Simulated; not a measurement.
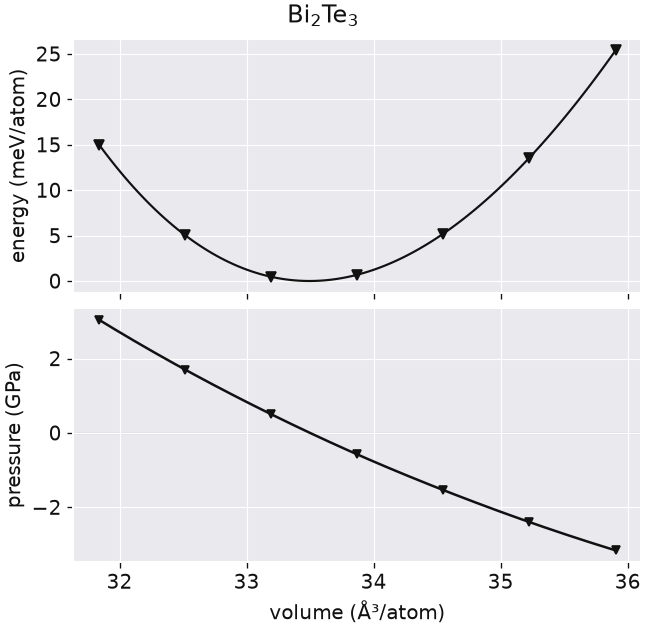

Figure. Energy and pressure against volume for Bi₂Te₃, space group R-3m (No. 166).

A third-order Birch–Murnaghan fit gives V0 = 33.49 Å³/atom, B0 = 53.4 GPa and B′ = 4.6. The energy is 14.99 meV/atom at volume 31.84 Å³/atom and 25.37 meV/atom at 35.90 Å³/atom; the lowest computed point is at volume 33.19 Å³/atom (0.46 meV/atom), in a single well. The pressure falls from 3.04 GPa at volume 31.84 Å³/atom to −3.16 GPa at 35.90 Å³/atom, and changes sign near 33.51 Å³/atom.

Method: all-electron LAPW DFT, no spin polarisation; energies at scaled volumes of the given cell, shape and fractions fixed, counted from the fit's minimum, third-order Birch-Murnaghan fit. Level: PBEsol.

- k mesh: 7×7×7
- occupations: Fermi–Dirac
- smearing width: 0.05 eV
- potentials: all electron LAPW, scalar relativistic
- program settings: basis error eV/atom 0.001

Cell as given: a = 10.476 Å, b = 10.476 Å, c = 10.476 Å, α = 24.17°, β = 24.17°, γ = 24.17°; 5 atoms.

Limits of the calculation: spin-orbit coupling left out, heavy elements; the atomic fractions, and in a volume scan the shape, are frozen while scaling, which makes layered, chain and framework solids too stiff.

Run time: a run of the PBEsol equation of state behind this (5 atoms in its input) took 2.8 min on 4 threads of Intel Xeon Platinum 8259CL (Skylake/Cascade Lake). The host was shared, and the program was a development build.
